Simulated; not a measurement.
# Calculations on ZrO$_{2}$

### Vibrations

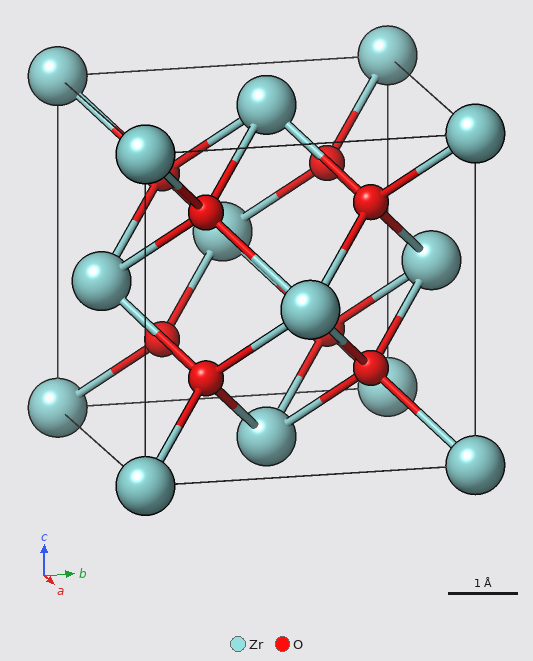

Phonons of crystalline ZrO₂ relaxed at 20 GPa, at the zone centre. A ball-and-stick model of the conventional cell (4 times the calculation's cell), seen slightly off an axis. Lengths and directions refer to the drawn axes.

Computed with an electronic-structure code, DFT PBE, scalar-relativistic, plane waves, PAW.

The input:
```yaml
crystal:
  lattice:
    - [0.0, 2.4967736703, 2.4967736703]
    - [2.4967736703, 0.0, 2.4967736703]
    - [2.4967736703, 2.4967736703, 0.0]
  atoms:
    - { symbol: Zr, position: [0.0, 0.0, 0.0] }
    - { symbol: O, position: [0.25, 0.25, 0.25] }
    - { symbol: O, position: [0.75, 0.75, 0.75] }
basis:
  ecutwfc: 420
kpoints:
  mp_grid: { grid: [8, 8, 8] }
hamiltonian:
  xc: pbe
scf:
  occupations: { method: fixed }
output:
  eigenvalues: true
phonons:
  method: dfpt
  dielectric: true
  rigid_motions: translations
  eigenvectors: true
```

Run as
```bash
dft run input.yaml --threads 1 --pin off --max-ram 3072MiB --backend cpu --events-out ev --progress --plain --runs-dir out
```

Frequencies are those without the non-analytic (LO–TO) term.

> List the optical modes.

The calculation's cell holds 3 atoms, so there are 6 optical modes, in 2 levels. The optical modes span T₁u + T₂g. No level is unstable.

| level | symmetry | frequency (cm⁻¹) | activity |
| --- | --- | --- | --- |
| 1 | T₁u | 299 | infrared-active |
| 2 | T₂g | 611 | Raman-active |

The displacement patterns (one member of each degenerate set):

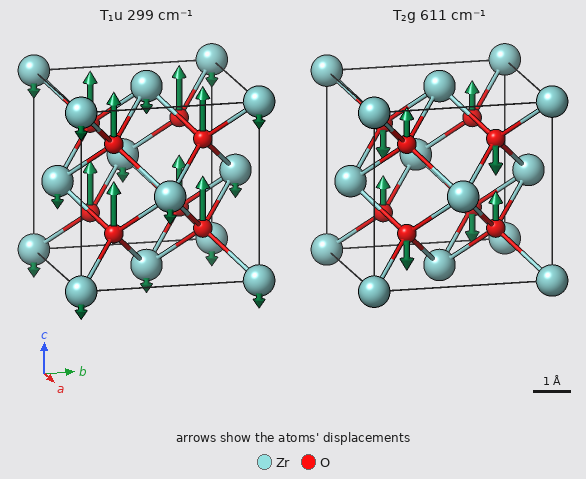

### One mode

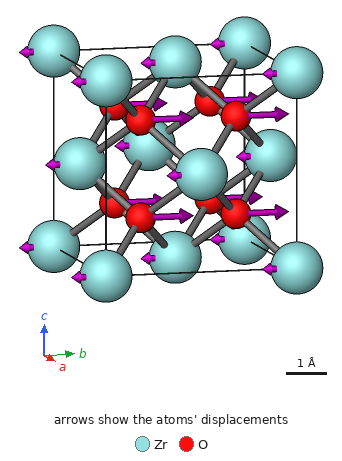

One vibrational mode of a crystal of ZrO2 relaxed at 12 GPa at the zone centre. The purple arrows give the relative displacements of the atoms. Style: ball-and-stick. Shown: the conventional cell (4 times the calculation's cell), slightly off an axis. Lengths and directions refer to the drawn axes.

All numbers below come from DFT PBE, scalar-relativistic, plane waves, PAW. Set-up: plane-wave cutoff 420 eV; k-point mesh 8 × 8 × 8; occupations fixed; target pressure 12 GPa; no spin polarisation.

Frequencies are those without the non-analytic (LO–TO) term.

Q: Describe the mode and give its frequency.

A: This is the T₁u mode (triply degenerate; one member of the set is drawn) at 271 cm⁻¹, the lowest optical level, infrared-active by symmetry. The O sublattice moves against the Zr sublattice, along b; the kinetic energy is shared as O 74 %, Zr 26 %. Its infrared intensity is 97 (D/Å)²/amu for the set. The value is the transverse one; the longitudinal partner lies at 669 cm⁻¹.

### Softest mode

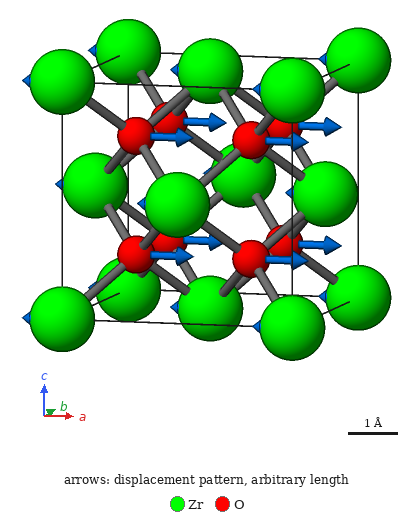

The lowest optical mode of crystalline ZrO₂ relaxed at 40 GPa, space group Fm-3m (No. 225), at the zone centre. Displacements are drawn as blue arrows; their common scale and sign are arbitrary. Style: ball-and-stick. Shown: the conventional cell (4 times the calculation's cell), slightly off an axis. Lengths and directions refer to the drawn axes.

The calculation used an electronic-structure code, DFT PBE, scalar-relativistic, plane waves, PAW. (plane-wave cutoff 420 eV; k-point mesh 8 × 8 × 8; occupations fixed; target pressure 40 GPa; no spin polarisation)

Frequencies are those without the non-analytic (LO–TO) term.

### Is the structure stable against all modes at this point?

Yes: this softest mode has a real frequency, and so have all others here. That speaks for this wave vector alone: the rest of the zone isn't judged here. This is the T₁u mode (triply degenerate; one member of the set is drawn) at 10.7 THz, the lowest optical level, infrared-active by symmetry. The O sublattice moves against the Zr sublattice, along a; the kinetic energy is shared as O 74 %, Zr 26 %. Its infrared intensity is 98 (D/Å)²/amu for the set. The value is the transverse one; the longitudinal partner lies at 736 cm⁻¹.

Run times: 3 timed runs behind this (PBE phonon) took 28 to 29 s of wall time each, on one thread of Intel Xeon at 2.7 GHz. The hosts were shared, and the program was a development build.
